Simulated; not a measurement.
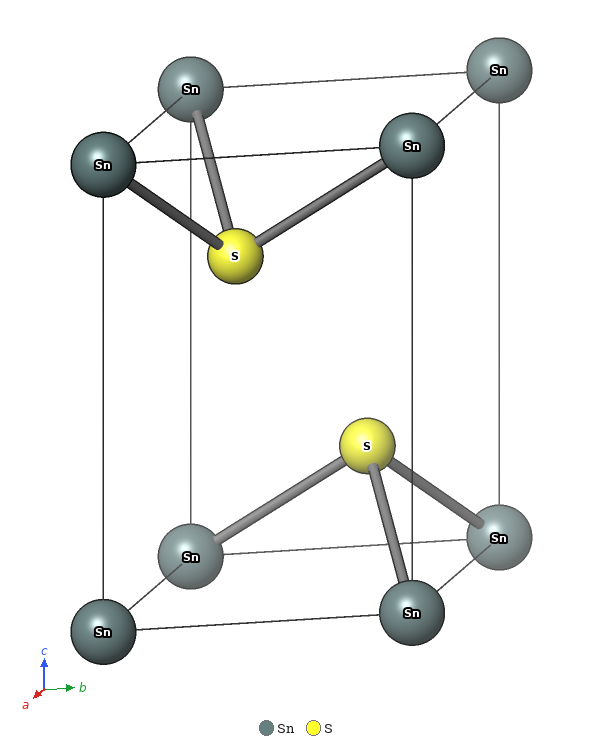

An orthographic ball-and-stick view of the structure, slightly off an axis. Lines trace the edges of the conventional unit cell.

Q: What is the formula unit?

A: SnS$_{2}$. The cell holds 1 Sn, 2 S, counting shared atoms by their share.

Q: What is the name of this structure type?

A: Cadmium iodide (CdI₂, 1T) type.

Q: Describe the coordination of S.

A: Each S has three Sn in a trigonal pyramidal arrangement.

Q: Describe the connectivity.

A: The bonds build SnS2 layers parallel to (001).

Starting structure: a structure as deposited in the Crystallography Open Database. The cell was then strained or its atoms displaced on purpose. The atoms were relaxed in a fixed cell with DFT, PBE, plane-wave PAW, scalar-relativistic, frozen cores.

Time and hardware: the run behind this (3 atoms in its input) took 1.8 min of wall time on one thread of Intel Xeon at 2.5 GHz (Skylake/Cascade Lake), with a peak memory of 0.5 GiB. The host was shared with other jobs. The program was a development build.
